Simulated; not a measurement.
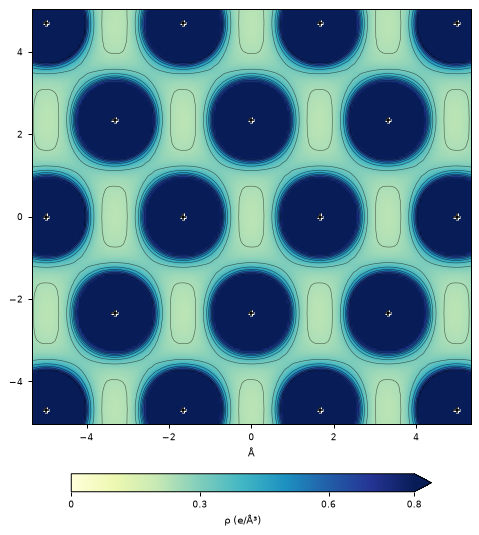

The valence pseudo-density on a plane through atoms (crosses mark nuclei in the plane).

The calculation used DFT PBE, scalar-relativistic, plane waves, PAW.

Candidates:
A. Ta, a = 3.32 Å, b = 3.32 Å, c = 3.32 Å, α = 90.00°, β = 90.00°, γ = 90.00°. Space group Im-3m; a structure from a database of computed crystals, not necessarily the ambient phase; computed without spin polarisation.
B. HfTa₁₄ (cell with a defect), a = 6.64 Å, b = 6.64 Å, c = 6.64 Å, α = 90.00°, β = 90.00°, γ = 90.00°. 
C. Al₃Ga₄P₈ (cell charge −2, with a compensating background) (cell with a defect), a = 7.79 Å, b = 7.79 Å, c = 7.79 Å, α = 90.08°, β = 119.95°, γ = 119.95°. Spin-polarised.

Question: Which system is this?

Answer: Candidate A: Ta on the (011̄) plane of the conventional cell, which holds Ta. Ta–Ta (2.87 Å): ρ is about 0.3 e/Å³ halfway.

Wall time of the runs: PBE cell relaxation, 6.6 s on one thread; PBE relaxation (2 runs, 15 atoms), 48 to 70 s each on 4 threads. They ran on various Intel Xeon processors. This isn't a like-for-like benchmark. The hosts were shared, so the times are rough. The program was a development build.
